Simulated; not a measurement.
# Geometry relaxation, with input and output: NaAl₁₀In₁₀N₂₀ (part 3 of 3)

Continued. System: NaAl₁₀In₁₀N₂₀ (defect cell, 41 atoms in the cell). Method: DFT PBE, scalar-relativistic, plane waves, PAW, spin-polarised; cutoff 420 eV, 2×2×2 k-mesh, Gaussian smearing of 0.01 eV, collinear spins. The structure derives from a Materials Project entry. It belongs to a series of runs on one base structure; here: Na interstitial, charge +0, atoms relaxed at the host's cell.

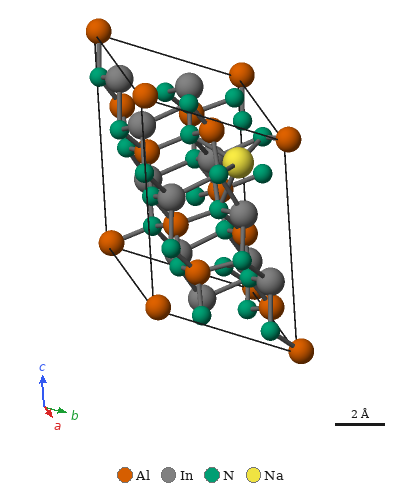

**Figure 1.** The geometry at step 6 of the log (ball-and-stick view of the cell of the calculation, seen slightly off an axis).

## Output, continued
```
  k-point 2 ↑: bands = ["-42.3495", "-14.4308", "-14.3736", "-14.3309", "-6.2173", "-6.0147", "-5.8318", "-5.7270", "-5.7022", "-5.6432", "-5.6048", "-5.5799", "-5.5000", "-5.4171", "-5.3887", "-5.3584", "-5.3413", "-5.3148", "-5.2456", "-5.2328", "-5.2129", "-5.1502", "-5.1085", "-5.0267", "-4.7643", "-4.7302", "-4.7163", "-4.6907", "-4.6218", "-4.5303", "-4.4958", "-4.4684", "-4.4510", "-4.3669", "-4.3624", "-4.3325", "-4.3092", "-4.3016", "-4.2843", "-4.2696",
      "-4.2604", "-4.2473", "-4.2283", "-4.2213", "-4.1963", "-4.1931", "-4.1888", "-4.1756", "-4.1580", "-4.1393", "-4.1222", "-4.1073", "-4.0893", "-4.0804", "-4.0741", "-4.0166", "-3.9884", "-3.7382", "-3.6979", "-3.5868", "-3.3974", "-3.3276", "-3.2897", "-3.2008", "-3.1394", "-3.1020", "-3.0429", "-2.9642", "-2.8545", "-2.7852", "-2.7633", "-2.6836", "-2.5848", "-2.5502", "3.0315", "3.1467", "3.2538", "3.3825", "3.7133", "3.7678",
      "3.8338", "3.8984", "3.9534", "4.0570", "4.1637", "4.2203", "4.3111", "4.4865", "4.6332", "4.9896", "5.0120", "5.2194", "5.3302", "5.4504", "5.5287", "5.5974", "5.6449", "5.7652", "5.7998", "5.9191", "6.0199", "6.2600", "6.2922", "6.4058", "6.4615", "6.4944", "6.5805", "6.7341", "6.8157", "6.8847", "6.9208", "7.0976", "7.1670", "7.1828", "7.2453", "7.2964", "7.3466", "7.4193", "7.5047", "7.5147",
      "7.6126", "7.6784", "7.7136", "7.7506", "7.8571", "7.9406", "7.9674", "8.0261", "8.0623", "8.1710", "8.2268", "8.2746", "8.3336", "8.3881", "10.8330", "12.0284", "12.1824", "12.2862", "12.3871", "12.5378", "12.6183", "12.7328", "12.8587", "13.1022", "13.4182", "13.6771", "13.7838", "13.9230", "14.1243", "14.2515", "14.4501", "14.5653", "14.6722", "14.8072", "15.0365", "15.2127", "15.4171", "15.5458", "15.7877", "15.8583",
      "15.9375", "16.0927", "16.4688", "16.5396", "16.5920", "16.9955", "17.0252", "17.1722", "17.2397", "17.2905", "17.3744", "17.5428", "17.6913", "17.7443", "17.8184", "17.9106"]
  k-point 3 ↓: bands = ["-42.3495", "-14.4308", "-14.3736", "-14.3309", "-6.2209", "-6.0073", "-5.8296", "-5.7295", "-5.6983", "-5.6769", "-5.5863", "-5.5392", "-5.5038", "-5.4549", "-5.4005", "-5.3538", "-5.3262", "-5.3006", "-5.2817", "-5.2325", "-5.1834", "-5.1660", "-5.1152", "-5.0061", "-4.7645", "-4.7297", "-4.7176", "-4.6905", "-4.6365", "-4.5332", "-4.4986", "-4.4578", "-4.4442", "-4.3682", "-4.3601", "-4.3271", "-4.3112", "-4.2976", "-4.2914", "-4.2690",
      "-4.2611", "-4.2427", "-4.2286", "-4.2200", "-4.2038", "-4.1906", "-4.1862", "-4.1840", "-4.1546", "-4.1370", "-4.1321", "-4.1080", "-4.0902", "-4.0818", "-4.0695", "-4.0229", "-3.9757", "-3.7211", "-3.7095", "-3.5798", "-3.4166", "-3.3255", "-3.2851", "-3.2135", "-3.1394", "-3.1037", "-3.0335", "-2.9616", "-2.8546", "-2.7912", "-2.7506", "-2.6802", "-2.5995", "-2.5440", "2.9867", "3.1789", "3.2389", "3.3986", "3.7225", "3.7983",
      "3.8344", "3.9074", "3.9390", "4.0421", "4.1781", "4.2414", "4.3339", "4.4483", "4.6140", "4.9442", "5.0469", "5.2088", "5.3275", "5.4220", "5.5769", "5.5926", "5.6312", "5.7268", "5.7920", "5.9277", "6.1029", "6.2440", "6.3177", "6.3914", "6.4459", "6.5197", "6.5710", "6.7002", "6.8113", "6.8686", "6.9372", "7.0889", "7.1636", "7.1865", "7.2592", "7.3160", "7.3695", "7.4507", "7.4690", "7.5019",
      "7.5543", "7.6567", "7.7207", "7.7570", "7.8636", "7.9539", "8.0018", "8.0376", "8.0525", "8.1525", "8.2375", "8.2785", "8.3280", "8.3847", "10.8462", "12.0081", "12.1742", "12.2697", "12.4329", "12.5669", "12.6825", "12.7295", "12.8449", "13.0077", "13.4105", "13.6646", "13.7704", "13.9343", "14.1659", "14.2901", "14.4507", "14.5573", "14.6087", "14.8061", "15.0593", "15.1906", "15.4063", "15.5771", "15.7254", "15.8602",
      "15.9735", "16.0253", "16.4493", "16.5386", "16.6988", "16.9411", "17.0333", "17.2041", "17.2186", "17.3230", "17.3954", "17.4554", "17.6955", "17.7742", "17.8231", "17.9161"]
--- Relaxed structure (6 steps of the walk, 6 accepted, 0 SCFs on fresh bases) ---
  F+E_penalty+E_count = -70539.12264009 eV   max|allowed force component| = 2.512e-3 eV/Å
  atoms:
    - { symbol: Al, position: [0.25164224190466417, 0.7540757197319948, 0.49258237134493765] }
    - { symbol: Al, position: [0.45963568495805096, 0.35801825618607097, 0.31013965153168965] }
    - { symbol: Al, position: [0.6475835868175529, 0.9461122432130862, 0.09904866131957717] }
    - { symbol: Al, position: [0.05208987429110626, 0.15149111114088973, 0.7029151871394685] }
    - { symbol: Al, position: [0.8527774651908503, 0.5351413565715377, 0.9114636693652922] }
    - { symbol: Al, position: [0.19006212651417884, 0.5999885180969626, 0.8029721150605287] }
    - { symbol: Al, position: [0.40242099091459455, 0.20201992431795537, 0.6032301772190442] }
    - { symbol: Al, position: [0.6072988465203976, 0.8012362334742351, 0.4045507054886489] }
    - { symbol: Al, position: [1.0201457002411625, 1.0256241122609135, 1.020788232634688] }
    - { symbol: Al, position: [0.7954377371808934, 0.39070350220116634, 0.19332791004643357] }
    - { symbol: In, position: [0.4981783124663073, 0.6302013985887227, 0.6877301951611695] }
    - { symbol: In, position: [0.7493150865874294, 0.250735571951117, 0.5040216857337481] }
    - { symbol: In, position: [0.9517561352762756, 0.8577364435060327, 0.29375119470048416] }
    - { symbol: In, position: [0.3521337893570663, 0.051101061016919774, 0.9021765936843232] }
    - { symbol: In, position: [0.1574152570111924, 0.4556473159303902, 0.10371450798273635] }
    - { symbol: In, position: [0.6970087393950948, 0.0874003061373298, 0.7955958673577859] }
    - { symbol: In, position: [0.9227565282848823, 0.7036411520406614, 0.5707481858491757] }
    - { symbol: In, position: [0.08769253927352061, 0.2936184177097625, 0.39855942343554435] }
    - { symbol: In, position: [0.5003429503274687, 0.5003794362858454, 0.0031144143387069416] }
    - { symbol: In, position: [0.30653453125912067, 0.9039792303472758, 0.20309607257632517] }
    - { symbol: N, position: [0.4046559111959997, 0.014161844617004204, 0.6701113477693809] }
    - { symbol: N, position: [0.6165363343206671, 0.62180533324661, 0.48396094934029954] }
    - { symbol: N, position: [0.7976677146547919, 0.21016797108816782, 0.2693787007430267] }
    - { symbol: N, position: [0.20567241220237764, 0.41738229256298043, 0.870491184965414] }
    - { symbol: N, position: [0.0109022986929313, 0.8171377000506757, 0.06998082755596349] }
    - { symbol: N, position: [0.14678142074745837, 0.13690789883349636, 0.5322867233532261] }
    - { symbol: N, position: [0.35349469847476234, 0.7381759007786982, 0.3318504243063004] }
    - { symbol: N, position: [0.5463381255846698, 0.33643455582839926, 0.13349449942102967] }
    - { symbol: N, position: [0.938567310702087, 0.5385548188979237, 0.7307968997149448] }
    - { symbol: N, position: [0.7450981434016635, 0.9273914639939698, 0.9301345449607534] }
    - { symbol: N, position: [0.23236812005313154, 0.5900121731164714, 0.5999776431865375] }
    - { symbol: N, position: [0.4660082387295038, 0.1961288398637454, 0.41302682767453436] }
    - { symbol: N, position: [0.6661720618079457, 0.7944113052712068, 0.21142762967464604] }
    - { symbol: N, position: [0.06764303261141774, 0.9963152728287097, 0.8133971731061006] }
    - { symbol: N, position: [0.8645520202367483, 0.3786192450960893, 0.008079349258866497] }
    - { symbol: N, position: [0.7884967937923628, 0.05688383595599772, 0.5912172539747444] }
    - { symbol: N, position: [0.9892030912888933, 0.6526742521642461, 0.3622818419574552] }
    - { symbol: N, position: [0.19646463851363763, 0.27077292811839965, 0.20486277301340755] }
    - { symbol: N, position: [0.5871293145406348, 0.45757678507575683, 0.794970698424879] }
    - { symbol: N, position: [0.3840313128177932, 0.8534359122550095, 0.9889569441637098] }
    - { symbol: Na, position: [0.8149888818587119, 0.7211983596475702, 0.7857889414644686] }
--- Löwdin populations: 41 sites ---
  site symbol       q [e]    m [muB]
     0     Al      1.9698     0.0000
     1     Al      1.9695     0.0000
     2     Al      1.9757     0.0000
     3     Al      1.9749     0.0000
     4     Al      2.0265     0.0000
     5     Al      1.9765    -0.0000
     6     Al      1.9746     0.0000
     7     Al      1.9725     0.0000
     8     Al      2.0388     0.0000
     9     Al      1.9579     0.0000
    10     In     12.2312     0.0000
    11     In     12.1309    -0.0000
    12     In     12.1417    -0.0000
    13     In     12.1361     0.0000
    14     In     12.1168     0.0000
    15     In     12.1355     0.0000
    16     In     12.2161    -0.0000
    17     In     12.1346     0.0000
    18     In     12.1365    -0.0000
    19     In     12.1287    -0.0000
    20      N      5.9114    -0.0000
    21      N      5.9340    -0.0000
    22      N      5.9149    -0.0000
    23      N      5.9111    -0.0000
    24      N      5.9323     0.0000
    25      N      5.9059    -0.0000
    26      N      5.9177    -0.0000
    27      N      5.9124     0.0000
    28      N      5.9414     0.0000
    29      N      5.9309    -0.0000
    30      N      5.9078     0.0000
    31      N      5.9163    -0.0000
    32      N      5.9156    -0.0000
    33      N      5.9339     0.0000
    34      N      5.9357    -0.0000
    35      N      5.9173     0.0000
    36      N      5.9126     0.0000
    37      N      5.9295    -0.0000
    38      N      5.9326     0.0000
    39      N      5.9163    -0.0000
    40     Na      8.1497    -0.0000
  spilling = 0.004000 (of n_electrons = 269.000000)
```

## Trajectory as extended XYZ (Å, eV, eV/Å), 2 of the 6 frames kept, from step=1 to step=6
```
41
Lattice="7.1161 -2.3720 4.6391 -7.1161 2.3720 4.6391 -2.3720 -7.1161 -4.6391" Properties=species:S:1:pos:R:3:forces:R:3 step=1 energy=-70535.45140
Al   -4.7441   -2.3721    2.3196    0.0134   0.0121   0.0665
Al    0.0000   -2.3721    2.3196    0.2211   0.2004  -0.2026
Al   -2.3721    0.0000    6.9587   -0.2260  -0.2162  -0.1804
Al   -2.3721   -4.7441   -2.3196   -0.1911   0.2087   0.2059
Al    0.0000   -7.1161    2.3196    3.3177  -3.4092  -3.2527
Al   -4.7441   -4.7441    0.0000    0.1989  -0.2080   0.1704
Al    0.0000   -4.7441    0.0000    0.1902   0.2043  -0.2135
Al   -2.3721   -2.3721    4.6391   -0.2455   0.2126   0.1968
Al   -2.3721   -7.1161    4.6391   -3.3194  -3.4168   3.2574
Al    2.3721   -2.3721    4.6391    0.0401   0.0030  -0.0480
In   -2.3721   -4.7441    2.3196   -4.7391   4.7158  -4.6187
In    2.3721   -4.7441    2.3196    0.2398   0.2216  -0.1678
In    0.0000   -2.3721    6.9587   -0.1828  -0.2193  -0.1362
In    0.0000   -7.1161   -2.3196    0.1995  -0.1861   0.2200
In   -2.3721    0.0000    2.3196   -0.0180  -0.0240   0.0322
In    2.3721   -7.1161    0.0000   -0.1931   0.1995   0.1505
In    0.0000   -4.7441    4.6391    4.7289   4.7144   4.6173
In   -2.3721   -2.3721    0.0000   -0.0223   0.0285  -0.0516
In    0.0000    0.0000    4.6391   -0.2097  -0.1738  -0.2161
In   -4.7441    0.0000    4.6391    0.1974  -0.2612   0.1709
N     1.1860   -5.6979   -1.1598   -0.0874   0.0052   0.0147
N    -1.1860   -3.3259    3.4793   -0.0042  -0.6198  -0.0034
N     3.5581   -3.3259    3.4793    0.0318   0.0967   0.0156
N    -3.5581   -5.6979   -1.1598    0.0616   0.1345  -0.0205
N    -5.9301    1.4182    3.4793    0.0026   0.2856  -0.0027
N    -1.1860   -3.7903   -1.1598    0.0577  -0.1592   0.0057
N    -3.5581   -1.4182    3.4793    0.0185  -0.0793  -0.0131
N     1.1860   -1.4182    3.4793   -0.0813  -0.0094   0.0056
N     1.1860   -6.1623    3.4793   -0.7487  -0.0855  -0.0524
N    -3.5581   -6.1623    3.4793    0.7485  -0.0910   0.0576
N    -3.7903   -3.5581    1.1598   -0.0381  -0.0826   0.0249
N     0.9538   -3.5581    1.1598   -0.1730  -0.0419   0.0389
N    -1.4182   -1.1860    5.7989    0.0350   0.0247   0.0499
N    -8.5344   -3.5581    1.1598   -0.1090  -0.0534  -0.6977
N     3.3259   -1.1860    5.7989   -0.1552   0.1285   0.0850
N     3.7903   -5.9301    1.1598    0.1275  -0.1054  -0.0391
N     1.4182   -3.5581    5.7989   -0.0339  -0.0350  -0.0381
N    -0.9538   -1.1860    1.1598    0.1962   0.0735  -0.0758
N    -0.9538   -5.9301    1.1598    0.1078  -0.0526   0.6955
N    -5.6979   -5.9301    1.1598    0.0448   0.0842  -0.0516
Na   -1.1860   -5.9301    3.4793   -0.0013  -2.0241   0.0006
41
Lattice="7.1161 -2.3720 4.6391 -7.1161 2.3720 4.6391 -2.3720 -7.1161 -4.6391" Properties=species:S:1:pos:R:3:forces:R:3 step=6 energy=-70539.12264
Al   -4.7438   -2.3135    2.3805   -0.0006   0.0002  -0.0006
Al   -0.0125   -2.4480    2.3544    0.0008  -0.0005  -0.0013
Al   -2.3593    0.0033    6.9338   -0.0007   0.0012  -0.0001
Al   -2.3747   -4.7663   -2.3165    0.0000  -0.0007  -0.0003
Al    0.0983   -7.2396    2.2103   -0.0009   0.0003   0.0012
Al   -4.8218   -4.7417   -0.0599   -0.0006  -0.0006  -0.0001
Al   -0.0048   -4.7680    0.0056    0.0002  -0.0003   0.0012
Al   -2.3397   -2.4188    4.6576   -0.0004   0.0009   0.0009
Al   -2.4603   -7.2511    4.7550   -0.0002   0.0003   0.0005
Al    2.4216   -2.3358    4.6058    0.0004  -0.0008  -0.0004
In   -2.5708   -4.5808    2.0442   -0.0009  -0.0001   0.0004
In    2.3524   -4.7693    2.3011   -0.0017  -0.0008   0.0003
In   -0.0277   -2.3134    7.0317   -0.0005   0.0012   0.0015
In    0.0022   -7.1341   -2.3146    0.0001   0.0007  -0.0015
In   -2.3683   -0.0306    2.3629   -0.0001  -0.0001   0.0003
In    2.4509   -7.1076   -0.0519   -0.0005  -0.0013  -0.0004
In    0.2054   -4.5813    4.8973    0.0014   0.0007   0.0009
In   -2.4108   -2.3477   -0.0800    0.0005   0.0007  -0.0001
In   -0.0076   -0.0221    4.6280    0.0003   0.0006   0.0013
In   -4.7333   -0.0281    4.6735   -0.0002   0.0012  -0.0013
N     1.1893   -5.6949   -1.1658    0.0001   0.0001   0.0009
N    -1.1855   -3.4314    3.4997    0.0001  -0.0014  -0.0004
N     3.5418   -3.3105    3.4258    0.0000  -0.0002   0.0005
N    -3.5714   -5.6924   -1.1479   -0.0010   0.0000  -0.0010
N    -5.9033    1.4144    3.5167    0.0009   0.0005  -0.0005
N    -1.1923   -3.8113   -1.1533   -0.0008  -0.0007   0.0000
N    -3.5246   -1.4490    3.5249   -0.0004  -0.0007  -0.0005
N     1.1770   -1.4479    3.4760    0.0000  -0.0002   0.0006
N     1.1131   -6.1493    3.4623    0.0010  -0.0013  -0.0015
N    -3.5036   -6.1866    3.4439    0.0007   0.0000   0.0009
N    -3.9682   -3.4212    1.0317    0.0010  -0.0003   0.0009
N     0.9408   -3.5793    1.1556   -0.0004  -0.0006   0.0011
N    -1.4141   -1.2004    5.7950    0.0002   0.0003  -0.0012
N    -8.5380   -3.5854    1.1624   -0.0010  -0.0002   0.0009
N     3.4388   -1.2102    5.7297    0.0012   0.0002  -0.0006
N     3.8039   -5.9426    1.1791   -0.0014   0.0003   0.0001
N     1.5354   -3.3763    5.9362    0.0009   0.0005  -0.0025
N    -1.0147   -1.2816    1.2172   -0.0007  -0.0001   0.0005
N    -0.9638   -5.9644    1.1585    0.0016  -0.0003   0.0000
N    -5.6862   -5.9241    1.1529    0.0006   0.0000   0.0003
Na   -1.1965   -5.8143    3.4812    0.0007   0.0014  -0.0007
```

A run of the PBE relaxation behind this (41 atoms in its input) took 4.2 min of wall time on 4 threads of Arm Neoverse V1, with a peak memory of 2.2 GiB. The command was `dft run input.yaml --threads 4 --pin off --max-ram 10240MiB --backend cpu --events-out ev --progress --plain --runs-dir out`. The machine was shared, and the program was a development build.
